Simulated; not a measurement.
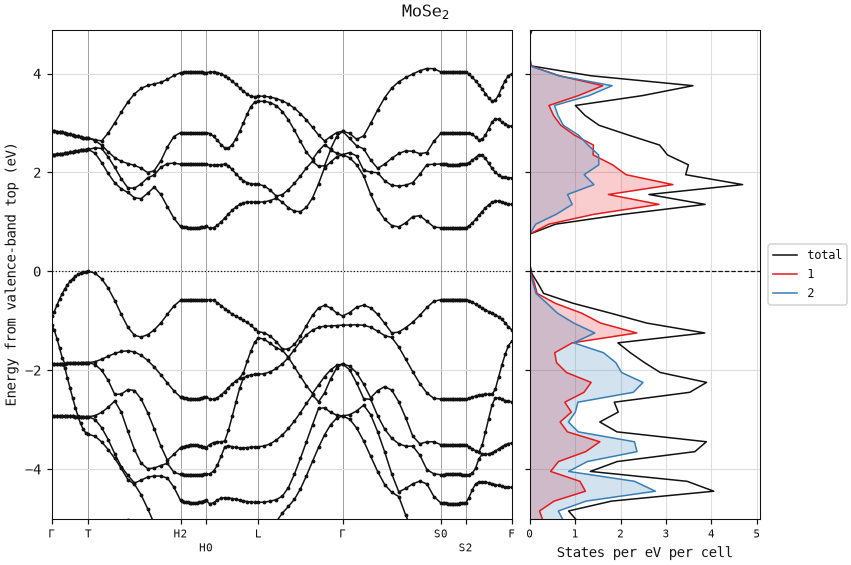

Band structure and density of states. Energies are counted from the top of the valence band. The path runs straight from each named point to the next. The partial curves are projected on atomic shells.

Structure: MoSe₂, space group R3m (No. 160), 3 atoms in the cell.

Level of theory: DFT, PBE, all-electron LAPW, scalar-relativistic, no spin polarisation, 13×13×13 k mesh.

**Assign each number in the legend. The candidates: Mo, Se.**

1 is Mo; 2 is Se.

**Read off the fundamental gap and say whether it is direct.**

A semiconductor. The gap along this path is 0.87 eV and indirect, from the valence-band top at T to the conduction-band bottom between H0 and L; the smallest direct gap is 1.44 eV, between H0 and L.

The atoms aren't at rest in this cell (largest force 1.1 eV/Å), so the relaxed material can differ. The cell is at 8 GPa in this functional.

Timing: the run behind this (3 atoms in its input) needed 5.7 min of wall time on one thread of Arm Neoverse V2, with a peak memory of 1.3 GiB. The host was shared, so the time is rough. The program was a development build.
